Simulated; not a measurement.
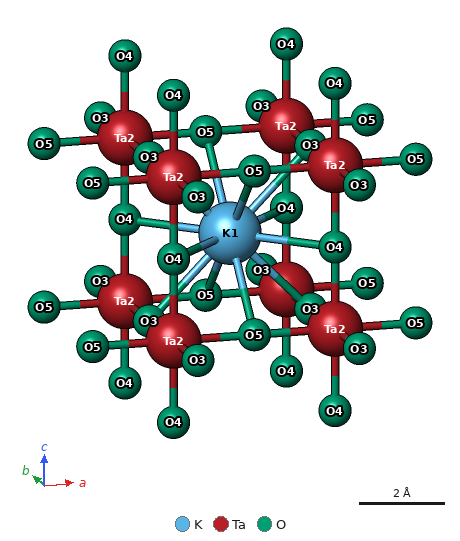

The starting point is solid KTaO₃ (set up in Pm-3m). The picture is a ball-and-stick view of the cell of the calculation, seen slightly off an axis.

All numbers below come from an electronic-structure code, DFT PBEsol, scalar-relativistic, plane waves, PAW. Settings: plane-wave cutoff 420 eV; k-point mesh 8 × 8 × 8; occupations gaussian; smearing width 0.02 eV; no spin polarisation.

Change: Equal strain along all axes, −3.0 %, is applied. Symmetry leaves the atoms no freedom, so this is a single point.

### What does the calculation give for the changed structure?

The energy rises by 71.7 meV per atom. The pressure goes from 0.0 to 22.6 GPa. All forces vanish by symmetry. Near-neighbour distances before and after: K–O 2.818 → 2.734 Å, O–Ta 1.993 → 1.933 Å. The space group stays Pm-3m (No. 221).

The changed structure in the same view:

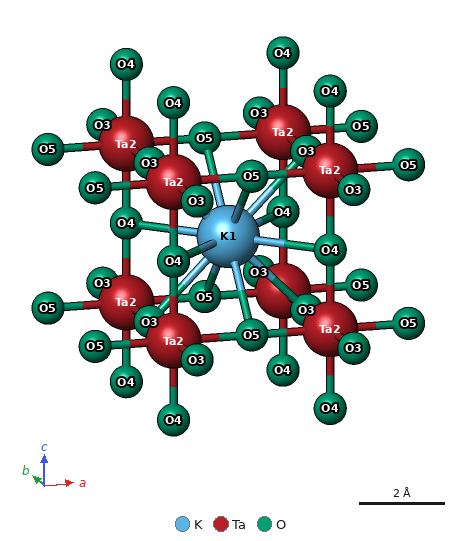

Two of the runs behind this (PBEsol single point; inputs of 5 atoms) took 4 s of wall time each, on one thread of Arm Neoverse V1. The hosts were shared, and the program was a development build.
